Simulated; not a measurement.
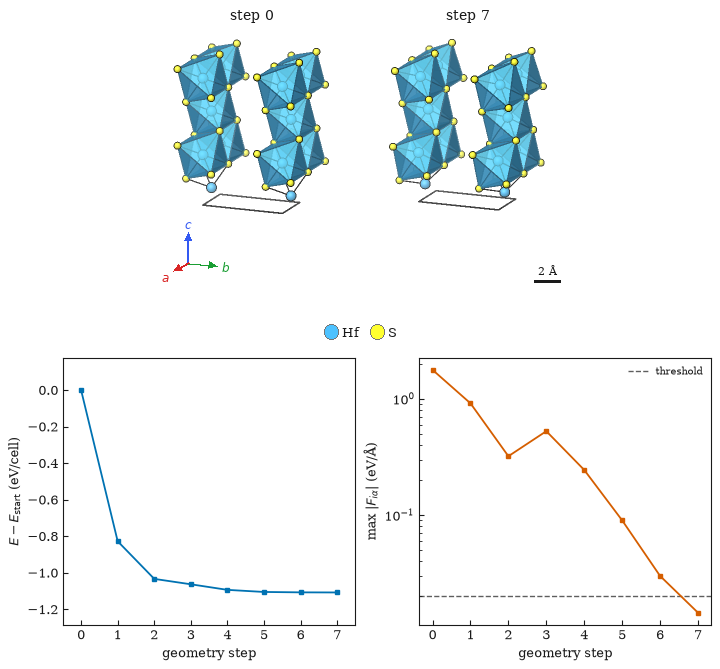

First and last geometry of a relaxation of a slab of composition HfS2 (cut from the P-3m1 phase), with the history of the run. A polyhedral model of the cell of the calculation, outlined in the plane, without the vacuum, seen slightly off an axis.

Case: (1 0 0) slab, atoms relaxed. The slab is the (1 0 0) face of HfS2.

These are results of an electronic-structure code, DFT PBE, scalar-relativistic, plane waves, PAW, not measurements. Set-up: plane-wave cutoff 420 eV; k-point mesh 7 × 4 × 1; occupations gaussian; smearing width 0.05 eV; no spin polarisation; dipole correction; atoms relaxed in a fixed cell; force threshold 0.02 eV/Å; at most 60 steps.

Did the run converge, and what did it change?

Answer. It converged. The atom that moves furthest relative to the layer's centre is a Hf atom (0.35 Å at 35° to the normal (+c side)). By element the largest moves are Hf 0.35 Å, S 0.27 Å. The cell doesn't change. Some distances before and after: Hf–S 2.557 → 2.952 Å, Hf–S 2.557 → 2.833 Å, Hf–S 2.557 → 2.348 Å, Hf–S 2.557 → 2.380 Å. Among the angles between lasting bonds that change: S–Hf–S 88.9° → 103.8°, S–Hf–S 180.0° → 168.3°, S–Hf–S 180.0° → 168.6°. The energy falls by 1.108 eV per cell of the calculation in 7 geometry steps. The largest force component goes from 1.8 to 0.014 eV/Å. Cost: 12 min on 1 thread of Oxide Virtual Turin-like Processor (Zen 5), with other jobs on the host, peak memory 1.1 GiB.
